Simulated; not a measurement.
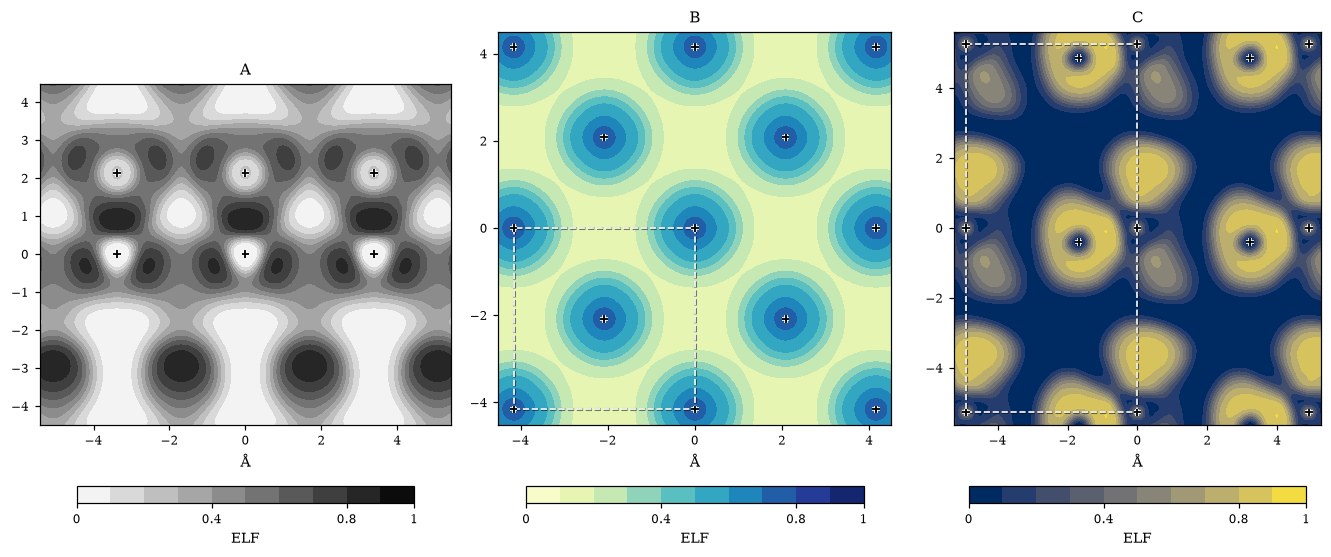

The electron localisation function of 3 systems, each on a plane through atoms (crosses mark nuclei in the plane).

The calculation used an electronic-structure code, DFT PBE, scalar-relativistic, plane waves, PAW.

System 1: BAs, the (100) plane of the conventional cell. Space group R3m; changed on purpose from its base cell (all B atoms moved +0.075 Å, as atom 1 along Cartesian [1 1 1]); not relaxed (largest force 1.1 eV/Å); computed pressure about 3 GPa in this cell.

```yaml
crystal:
  lattice:
    - [2.38850, 0.00000, -2.38850]
    - [0.00000, -2.38850, 2.38850]
    - [-4.77700, -4.77700, -4.77700]
  atoms:
    - { symbol: B, position: [0.00000, 0.00000, 0.99094] }
    - { symbol: B, position: [0.33333, 0.66667, 0.65760] }
    - { symbol: B, position: [0.66667, 0.33333, 0.32427] }
    - { symbol: As, position: [0.33333, 0.66667, 0.91667] }
    - { symbol: As, position: [0.66667, 0.33333, 0.58333] }
    - { symbol: As, position: [0.00000, 0.00000, 0.25000] }
```

System 2: Si$_{2}$N$_{2}$O, the (11̄0) plane of the conventional cell. Space group Cmc2₁.

```xyz
20
Lattice="8.9632 0.0000 0.0000 0.0000 -5.5483 0.0000 0.0000 0.0000 -4.8966" Properties=species:S:1:pos:R:3 pbc="T T T"
Si    1.5862   -4.7137   -3.5474
Si    6.0678   -1.9396   -3.5474
Si    2.8954   -3.6087   -1.0991
Si    7.3770   -0.8346   -1.0991
Si    2.8954   -1.9396   -3.5474
Si    7.3770   -4.7137   -3.5474
Si    1.5862   -0.8346   -1.0991
Si    6.0678   -3.6087   -1.0991
N     1.9655   -4.8628   -1.8618
N     6.4472   -2.0886   -1.8618
N     2.5161   -3.4596   -4.3101
N     6.9977   -0.6855   -4.3101
N     2.5161   -2.0886   -1.8618
N     6.9977   -4.8628   -1.8618
N     1.9655   -0.6855   -4.3101
N     6.4472   -3.4596   -4.3101
O     0.0000   -4.3841   -3.7933
O     4.4816   -1.6100   -3.7933
O     0.0000   -1.1641   -1.3450
O     4.4816   -3.9383   -1.3450
```

System 3: Au, the (001) plane of the conventional cell. Space group Fm-3m; a structure from a database of computed crystals, not necessarily the ambient phase; computed without spin polarisation.

Which map belongs to which system?

Panel A is system 1, BAs: the plane holds B and As. B–As (2.14 Å): the ELF peaks at about 0.90 between the atoms (a covalent bond). Panel B is system 3, Au: the plane holds Au. Au–Au (2.94 Å): the ELF is about 0.20 at the midpoint: no localised pair shows between them. Panel C is system 2, Si$_{2}$N$_{2}$O: the plane holds Si and N. Si–N (1.73 Å): the ELF peaks at about 0.90 between the atoms, as expected for a polar covalent bond.

Wall time of the runs: PBE single point (2 atoms), 11 s on one thread; PBE cell relaxation (2 runs), 3.5 to 54 s each on 4 to 8 threads. They ran on AMD EPYC (Zen 3) or Intel Xeon at 2.7 GHz. Launch command of the longest: `dft run input.yaml --threads 4 --pin off --max-ram 12288MiB --backend cpu --events-out ev --progress --plain --runs-dir out`. The times give a sense of scale, and aren't a controlled comparison. The hosts were shared, so the times are rough. The program was a development build.
